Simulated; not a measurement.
System: MnPt₃.

The calculation's input:

```
crystal:
  lattice:
    - [3.9, 0.0, 0.0]
    - [0.0, 3.9, 0.0]
    - [0.0, 0.0, 3.9]
  atoms:
    - { symbol: Pt, position: [0.5, 0.5, 0.0] }
    - { symbol: Pt, position: [0.5, 0.0, 0.5] }
    - { symbol: Pt, position: [0.0, 0.5, 0.5] }
    - { symbol: Mn, position: [0.0, 0.0, 0.0], spin: 4.0 }
hamiltonian:
  xc: r2scan
  pseudopotentials: { kind: paw }
magnetization:
  spin_polarized: true
kpoints:
  mp_grid: { grid: [7, 7, 7] }
scf:
  occupations: { method: fermi_dirac, width: 0.05 }
output:
  forces: true
  stress: true
  eigenvalues: true
  write_density: true
  write_potential: true
  elf: true
  volumetric_format: npy
```

Run with:

```sh
dft run input.yaml --threads 2 --pin off --max-ram 5632MiB --backend cpu --events-out ev --progress --plain --runs-dir out
```

Below, planes, directions and counts refer to the conventional cell (a = 3.90 Å, b = 3.90 Å, c = 3.90 Å, α = 90.00°, β = 90.00°, γ = 90.00°).

Space group Pm-3m; spin-polarised.

Theory: Kohn-Sham DFT of a periodic cell, r2SCAN, built-in PAW.

### Predict the valence pseudo-density, electron localisation function and spin density between the atoms.

Mn–Pt (2.76 Å): ρ is about 0.3 e/Å³ halfway, with its minimum of 0.27 e/Å³ about 1.2 Å from Mn; the ELF is about 0.30 at the midpoint (no shared electron pair shows on this line).
The largest spin moments sit on Mn: +4.0 μB in one cell of 4 atoms, with smaller moments on Pt (up to +0.16 μB): parallel main moments, as the calculation's own cell holds one site of this kind. The cell of the calculation (4 atoms) carries 4.4 μB of net spin moment.

### Does the calculation give a band gap?

It is metallic or semimetallic at this level of theory: no gap opens.

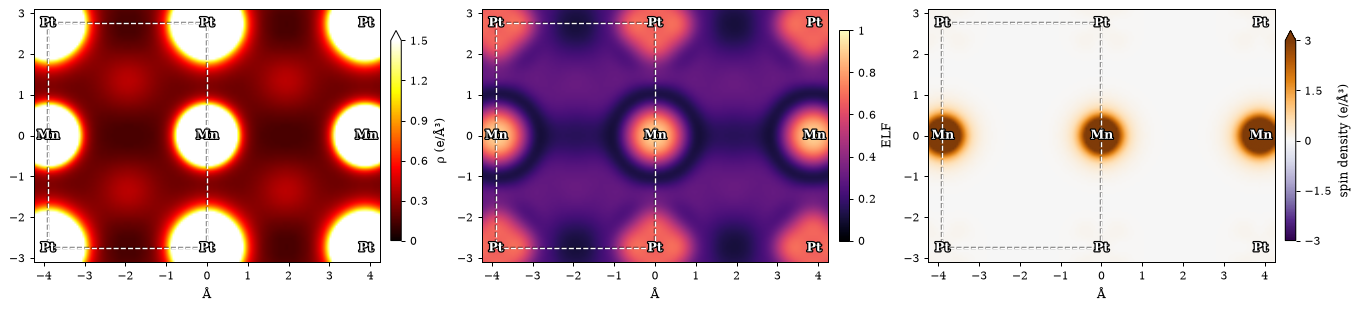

Computed valence pseudo-density, electron localisation function and spin density on the (101) plane of the conventional cell, in this order. 

The density is the valence pseudo-density of a PAW calculation; it isn't the true density close to the nuclei.
